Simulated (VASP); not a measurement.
System: wurtzite MgO, space group P6_3mc (No. 186), 4 atoms in the cell.

```cif
data_structure
_symmetry_space_group_name_H-M 'P 1'
_symmetry_Int_Tables_number 1
_cell_length_a 3.3005
_cell_length_b 3.3005
_cell_length_c 5.0086
_cell_angle_alpha 90.000
_cell_angle_beta 90.000
_cell_angle_gamma 120.000
_cell_volume 47.25
loop_
_atom_site_label
_atom_site_type_symbol
_atom_site_fract_x
_atom_site_fract_y
_atom_site_fract_z
_atom_site_occupancy
Mg1 Mg 0.33333 0.66667 0.00346 1
Mg2 Mg 0.66667 0.33333 0.50346 1
O1 O 0.33333 0.66667 0.40114 1
O2 O 0.66667 0.33333 0.90114 1
```

Level of theory: r2SCAN, VASP PAW PBE potentials, release 64 (Mg, O), no spin polarisation, no spin-orbit coupling, 9×9×6 k mesh, 520 eV cutoff, Gaussian smearing of 0.02 eV; code VASP.

What does the calculation give for the electronic structure? The path is Γ–M–K–Γ–A–L–H–A|L–M|K–H.

The bands leave a gap. The gap along this path is 4.16 eV and direct: both edges lie at Γ. The top valence level at Γ is a single band, not degenerate (spin aside). The direct gaps are 7.27 eV at A, 9.02 eV at M and 4.16 eV at Γ.

The PAW data sets were made with another functional. LDA, GGA and most meta-GGA functionals understate gaps. The usual form of MgO is rocksalt. The cell was derived from a database entry in an earlier step, so it needn't be the measured one.

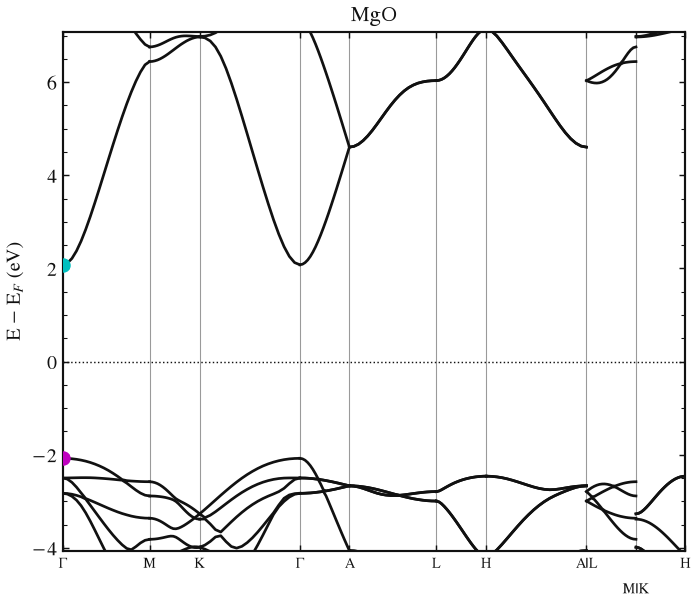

Band structure. Energies are counted from the Fermi level, put mid-gap where there is a gap.

Run time: the r2SCAN band structure behind this (4 atoms in its input) needed 7.6 min of wall time on one MPI rank of AMD EPYC 9R45 (Zen 5). Launch command: `mpirun -np 1 vasp_std > vasp.out`. The host was shared, so the time is rough.
